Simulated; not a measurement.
MgSe

Input file:

```
crystal:
  lattice:
    - [4.2556156482, 0.0, 0.0]
    - [-2.1278078241, 3.6854712601, 0.0]
    - [0.0, 0.0, 6.8648187517]
  atoms:
    - { symbol: Mg, position: [0.6347088934, 0.3333333333, 0.4959258513] }
    - { symbol: Mg, position: [0.3013755601, 0.6666666667, 1.0002744137] }
    - { symbol: Se, position: [0.6765023491, 0.3333333333, 0.870155334] }
    - { symbol: Se, position: [0.3431690158, 0.6666666667, 0.383644401] }
basis:
  ecutwfc: 520.0
kpoints:
  mp_grid: { grid: [6, 6, 4] }
hamiltonian:
  xc: pbe
scf:
  occupations: { method: gaussian, width: 0.05 }
output:
  forces: true
  stress: true
  eigenvalues: true
  write_density: true
  write_potential: true
  elf: true
  volumetric_format: npy
```

Command:

```sh
dft run input.yaml --threads 1 --pin off --max-ram 2048MiB --backend cpu --events-out ev --progress --plain --runs-dir out
```

Below, planes, directions and counts refer to the conventional cell (a = 4.26 Å, b = 4.26 Å, c = 6.86 Å, α = 90.00°, β = 90.00°, γ = 120.00°).

Space group P1; a cell that goes back to a database of computed crystals (as listed there, or changed since), not necessarily the ambient phase; not relaxed (largest force 1.1 eV/Å).

Method: DFT PBE, scalar-relativistic, plane waves, PAW.

The density is the valence pseudo-density of a PAW calculation; it isn't the true density close to the nuclei.

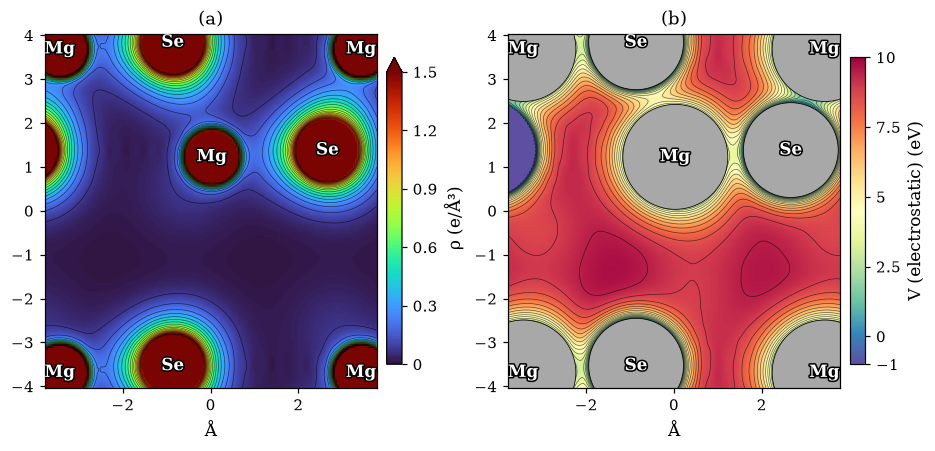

Figure 1. (a) valence charge density (pseudo); (b) electrostatic potential energy of an electron on the (110) plane of the conventional cell. Grey discs cover the atomic cores in the potential map.

Q: Read the bonding off the picture.

A:
- The section cuts through Mg and Se sites.
- Mg–Se (2.43 Å): the density is about 0.43 e/Å³ at the midpoint.
- Mg–Se (2.58 Å): the density is about 0.35 e/Å³ at the midpoint.
- Mg–Se (2.64 Å): ρ at the midpoint is about 0.32 e/Å³.
- Between the atoms the lowest density in this plane is 0.008 e/Å³.
- Outside the cores the potential energy rises away from the atoms and is highest about 2.2 Å from the nearest atoms; its zero is arbitrary.

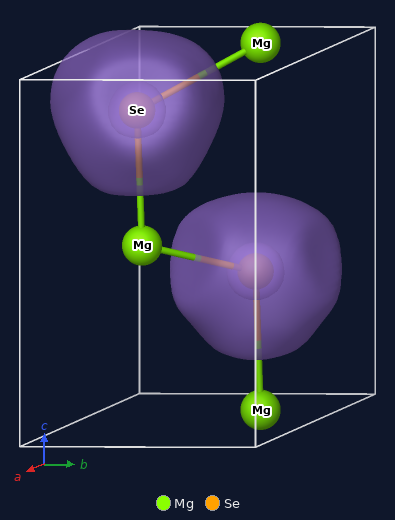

Figure 2. Isosurface of the ELF at 0.6 (purple), seen at an oblique angle. Core shells and regions of very low density are left out. Sticks mark near contacts.

Q: Where are the electrons localised?

A: The ELF exceeds this value in two regions wrapped around Se (the valence shell of each), counted in one cell of 4 atoms. Regions shared between cells count once. Profiles from the grid: Mg–Se (2.43 Å): the ELF is about 0.80 at the midpoint (an ionic contact with no shared pair). Mg–Se (2.47 Å): the ELF is about 0.85 at the midpoint (an ionic contact with no shared pair).

Q: Does the calculation make it a metal, or give it a gap?

A: It is gapped, with a Kohn–Sham gap of 2.4 eV at the computed k-points (the band edges may lie off the mesh, which would make the gap smaller).

Run time: the PBE single point behind this (4 atoms in its input) took 39 s of wall time on one thread of Arm Neoverse V1, with a peak memory of 0.5 GiB. The host was shared with other jobs. The program was a development build.
